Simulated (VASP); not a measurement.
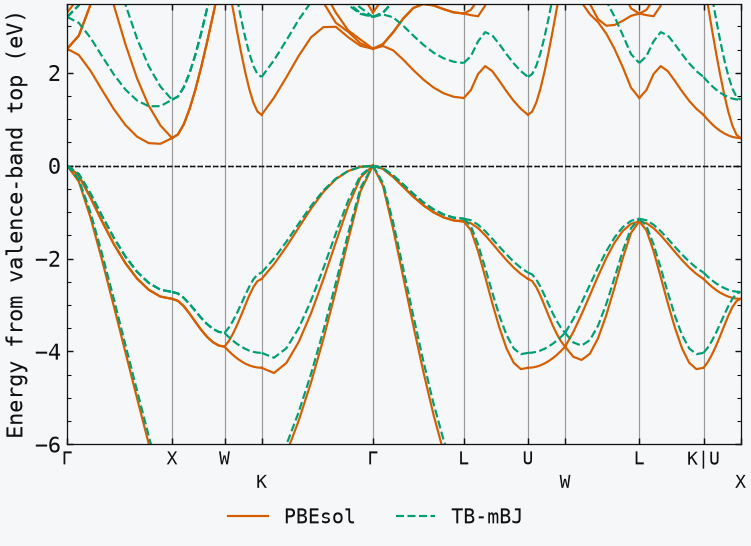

Band structures of diamond-type Si, space group Fd-3m (No. 227), 2 atoms in the primitive cell (cubic a = 5.435 Å), by two methods on the same cell. Each is counted from its own valence-band top.

What changes from one method to the other?

Answer. PBEsol gives a gap of 0.47 eV along the path and TB-mBJ gives a gap of 1.28 eV along the path. Over the top 3 filled bands the two differ by 0.18 eV on average.

Settings. PBEsol: VASP PAW PBE potentials, release 64 (Si), no spin polarisation, no spin-orbit coupling, 14×14×14 k mesh, 520 eV cutoff, Gaussian smearing of 0.02 eV (VASP). TB-mBJ: VASP PAW PBE potentials, release 64 (Si), no spin polarisation, no spin-orbit coupling, 14×14×14 k mesh, 520 eV cutoff, Gaussian smearing of 0.02 eV (VASP 6.6.1).

The PAW data sets were made with another functional. The cell was measured hot, at 618 K. The cell was derived from a database entry in an earlier step, so it needn't be the measured one. TB-mBJ: this is a model potential built to give gaps, with no total energy. LDA, GGA and most meta-GGA functionals understate gaps.

Wall time of the runs with 2 atoms in the input: PBEsol band structure, 25 s; TB-mBJ band structure, 59 s. They ran on one MPI rank of Intel Xeon 6975P-C (Granite Rapids). Launch command: `mpirun -np 1 vasp_std > vasp.out`. The times give a sense of scale, and aren't a controlled comparison. The hosts were shared with other jobs.
